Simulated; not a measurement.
The calculation's input:

```
crystal:
  lattice:
    - [4.1941889022, 0.0, 0.0]
    - [0.0, 4.1941889022, 0.0]
    - [0.0, 0.0, 7.1617226022]
  atoms:
    - { symbol: Pb, position: [0.5, 0.0, 0.2079615508] }
    - { symbol: Pb, position: [0.0, 0.5, 0.7920384492] }
    - { symbol: Cl, position: [0.5, 0.0, 0.6459057162] }
    - { symbol: Cl, position: [0.0, 0.5, 0.3540942838] }
    - { symbol: F, position: [0.0, 0.0, 0.0] }
    - { symbol: F, position: [0.5, 0.5, 0.0] }
basis:
  ecutwfc: 420
kpoints:
  mp_grid: { grid: [6, 6, 4] }
hamiltonian:
  xc: pbe
  dispersion: d3bj
scf:
  occupations: { method: gaussian, width: 0.02 }
output:
  forces: true
  stress: true
  eigenvalues: true
  write_density: true
  write_potential: true
  elf: true
  volumetric_format: npy
relax:
  adjacent_minimum: "off"
  f_tol: 0.008
  max_steps: 40
  cell: { stress_tol: 0.015, fix: [a, b, gamma] }
```

Command:

```sh
dft run input.yaml --threads 1 --pin off --max-ram 2560MiB --backend cpu --events-out ev --progress --plain --runs-dir out
```

Below, planes, directions and counts refer to the conventional cell (a = 4.19 Å, b = 4.19 Å, c = 7.08 Å, α = 90.00°, β = 90.00°, γ = 90.00°).

The fields are those of the relaxed geometry.

Space group P4/nmm; changed on purpose from its base cell (biaxial strain in the a-b plane, c and atoms relaxed: +2.0 %).

These are results of an electronic-structure code, DFT PBE+D3(BJ), scalar-relativistic, plane waves, PAW, not measurements.

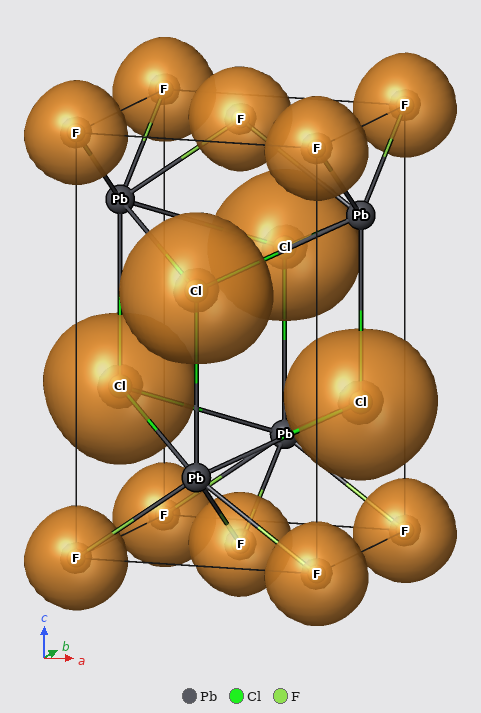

PbClF. Isosurface of the ELF at 0.65 (orange), seen slightly off an axis. Core shells and regions of very low density are left out. Sticks mark near contacts.

Core electrons are frozen (PAW), and the valence fields are smoothed inside the atomic spheres.

**Where are the electrons localised?**

At this value the surface marks out two regions wrapped around Cl (the valence shell of each) and two regions wrapped around F (the valence shell of each), counted in one cell of 6 atoms. Any copies at cell faces, edges or corners count once. Profiles from the grid: Pb–F (2.56 Å): the ELF is about 0.10 at the midpoint (no shared electron pair shows on this line). Pb–Cl (3.11 Å): the ELF is about 0.15 at the midpoint (no localised pair shows between them).

**Does the calculation make it a metal, or give it a gap?**

It is gapped, with a Kohn–Sham gap of 3.5 eV on the k-point mesh, an upper bound to the gap of this method.

The PBE+D3(BJ) cell relaxation behind this (6 atoms in its input) took 46 s on one thread of Arm Neoverse V2, with a peak memory of 0.42 GiB. The host was shared, so the time is rough. The program was a development build.
